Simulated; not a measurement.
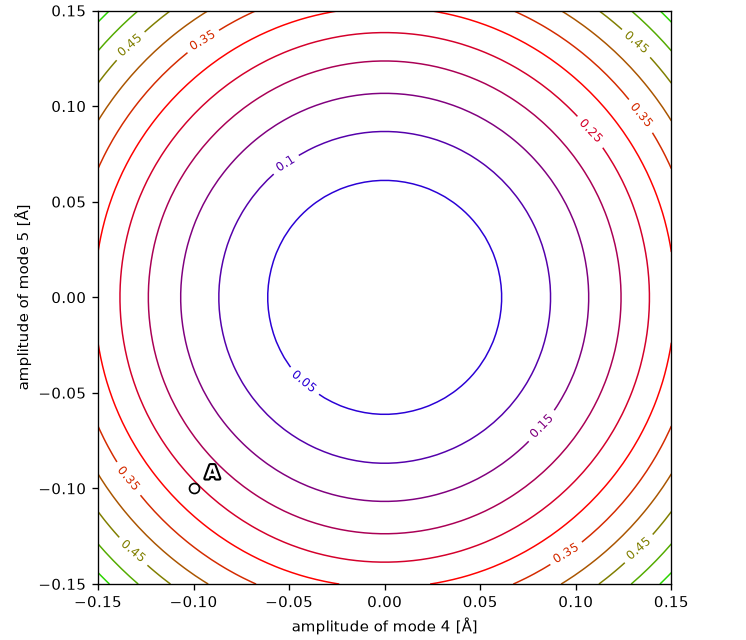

TaN (P6_3/mmc, No. 194; 4 atoms in the cell). The energy is mapped over two normal modes frozen in (zone-centre modes of the 4-atom cell of this scan). Coordinates scanned: (1) amplitude of mode 4 (142 cm⁻¹), largest displacement; (2) amplitude of mode 5 (142 cm⁻¹), largest displacement. Nothing is relaxed (the cell and all other modes fixed). Grid: 7 × 7 points; 16 points were computed and 33 follow by symmetry. Points are written as (first, second). All energies are given in eV per cell relative to the lowest grid point. All numbers below come from DFT PBE, scalar-relativistic, plane waves, PAW. Settings: cutoff 520 eV, k-mesh 15×15×8 in the order of the run's cell vectors, gaussian smearing 0.15 eV, no spin polarisation.

The picture shows contour lines labelled in eV, the point A. Between grid points the surface is interpolated.

### Which way does the force act at A, and how strong is it?

A, at (−0.10 Å, −0.10 Å), is not a stationary point. The computed force is 2.6 eV for each Å towards larger values of the first coordinate and 2.6 eV for each Å towards larger values of the second coordinate.

PAW datasets: the set soft_1.

Cost: the run behind this (4 atoms in its input) needed 12 min (wall time) on 2 threads of Arm Neoverse N1. Command: `dft run input.yaml --threads 2 --pin off --max-ram 4096MiB --backend cpu --events-out ev --progress --plain --runs-dir out`. The host was shared, and the program was a development build.
